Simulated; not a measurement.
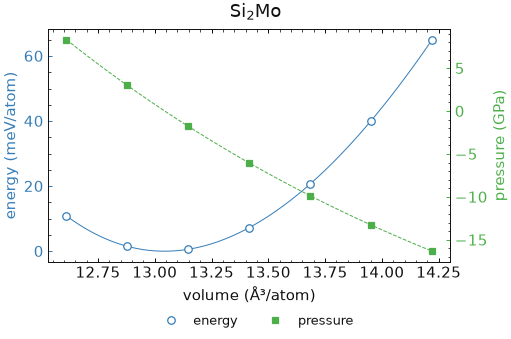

Plotted: energy and pressure against volume for Si₂Mo, space group I4/mmm (No. 139).

Starting cell:
```xyz
3
Lattice="-1.6000 1.6000 3.9305 1.6000 -1.6000 3.9305 1.6000 1.6000 -3.9305" Properties=species:S:1:pos:R:3 pbc="T T T"
Mo    0.0000    0.0000    0.0000
Si    0.0000    0.0000    5.2433
Si    0.0000    0.0000    2.6177
```

Calculation: all-electron LAPW DFT, no spin polarisation; energies at scaled volumes of the given cell, shape and fractions fixed, counted from the fit's minimum, third-order Birch-Murnaghan fit. Level: LDA.

- k mesh: 12×12×12
- occupations: Fermi–Dirac
- smearing width: 0.05 eV
- potentials: all electron LAPW, scalar relativistic
- program settings: basis error eV/atom 0.002

What equilibrium volume and bulk modulus follow from the curve?

Answer. A third-order Birch–Murnaghan fit gives V0 = 13.04 Å³/atom, B0 = 229 GPa and B′ = 4.5.

What does the pressure do across the range?

Answer. It falls from 8.32 GPa at volume 12.61 Å³/atom to −16.33 GPa at 14.22 Å³/atom, and changes sign near 13.05 Å³/atom.

Keep in mind: the atomic fractions, and in a volume scan the shape, are frozen while scaling, which makes layered, chain and framework solids too stiff.

Cost: a run of the LDA equation of state behind this (3 atoms in its input) took 99 s of wall time on 2 threads of Intel Xeon Platinum 8488C (Sapphire Rapids). The host was shared, and the program was a development build.
